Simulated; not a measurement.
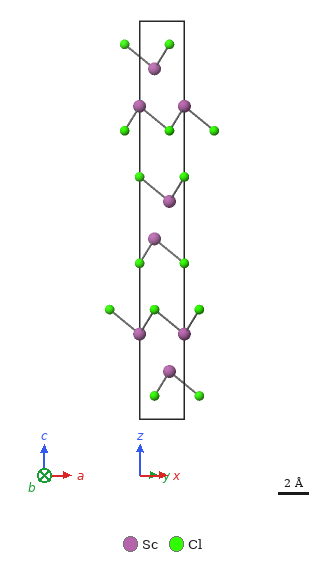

A scan of a crystal of ScCl (R-3m): the ratio of the cell's length along z to its lengths across, counted as 1 for the reference, is changed at fixed volume (a c/a path), with the atoms kept at their fractional coordinates. x, y and z are the Cartesian axes of the input. The picture shows the reference cell. A ball-and-stick model of the conventional cell (3 times the calculation's cell), seen along the b axis. Lengths and directions refer to the drawn axes.

Level of theory: DFT r2SCAN, scalar-relativistic, plane waves, PAW. Set-up: plane-wave cutoff 500 eV; k-point mesh 18 × 18 × 18; occupations gaussian; smearing width 0.15 eV; no spin polarisation. Energies (free energies at the smearing named) are counted from the cell as listed in its source, which wasn't relaxed.

```xyz
4
Lattice="1.7365 1.0026 8.9033 -1.7365 1.0026 8.9033 0.0000 -2.0051 8.9033" Properties=species:S:1:pos:R:3 pbc="T T T"
Sc    0.0000    0.0000    5.7079
Sc    0.0000    0.0000   21.0021
Cl    0.0000    0.0000   10.4543
Cl    0.0000    0.0000   16.2557
```

Q: What energies does the calculation give (the relative ratio: 0.85, 0.92, 0.96, 1.00, 1.10, 1.20)?

A:
```tsv
axial ratio over its reference value	energy change (meV/atom)
0.85	91.8
0.92	21.0
0.96	3.3
1.00	0.0
1.10	41.8
1.20	146.4
```

The lowest computed point lies at the relative ratio 1.00 (0.0 meV/atom). The distortion keeps the space group R-3m. At the relative ratio 1.20 the cell of the drawing goes a 3.473 → 3.268 Å, b 3.473 → 3.268 Å, c 26.710 → 30.162 Å.

Run times: 6 of the runs behind this (r2SCAN single point; inputs of 4 atoms) needed 2.2 to 3 min of wall time each (median 2.7 min), on one thread of Arm Neoverse V2. Launch command: `dft run input.yaml --threads 1 --pin off --max-ram 2560MiB --backend cpu --events-out ev --progress --plain --runs-dir out`. The hosts were shared, and the program was a development build.
